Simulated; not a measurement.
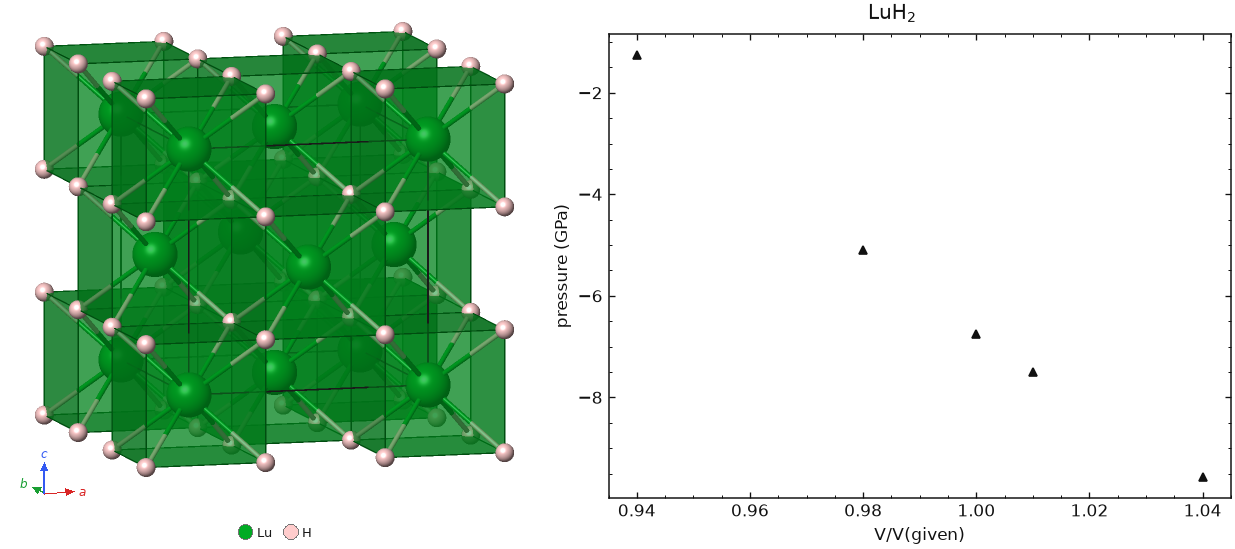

The picture above shows the pressure against V/V(given) for LuH₂, space group Fm-3m (No. 225). The conventional cell is drawn beside the plot.

Cell as given: a = 3.559 Å, b = 3.559 Å, c = 3.559 Å, α = 60.00°, β = 60.00°, γ = 60.00°; 3 atoms.

Method: periodic Kohn-Sham DFT of a crystal at fixed atoms, scaled to the stated factor times the given cell; pressure positive in compression. Level: LDA.

- method: all-electron PAW
- relativity: scalar
- k mesh: 8×8×8
- occupations: Fermi–Dirac
- smearing width: 0.02 eV
- nucleus: Gaussian

V(given) is 10.62 Å³/atom.

Q: Read off the course of the pressure.

A: It falls from −1.261 GPa at V/V(given) 0.94 to −9.563 GPa at 1.04.

Caveats: no spin-orbit coupling on heavy atoms; the volumes run don't bracket the minimum of the energy, so any equilibrium value is extrapolated.

The computed values:

```tsv
V/V(given)	pressure (GPa)
0.94	-1.261
0.98	-5.104
1.00	-6.747
1.01	-7.506
1.04	-9.563
```

Cost: 5 timed runs behind this (inputs of 3 atoms) took 6.2 to 14 s of wall time each (median 7 s), on one thread of Arm Neoverse V1. The hosts were shared with other jobs. The program was a development build.
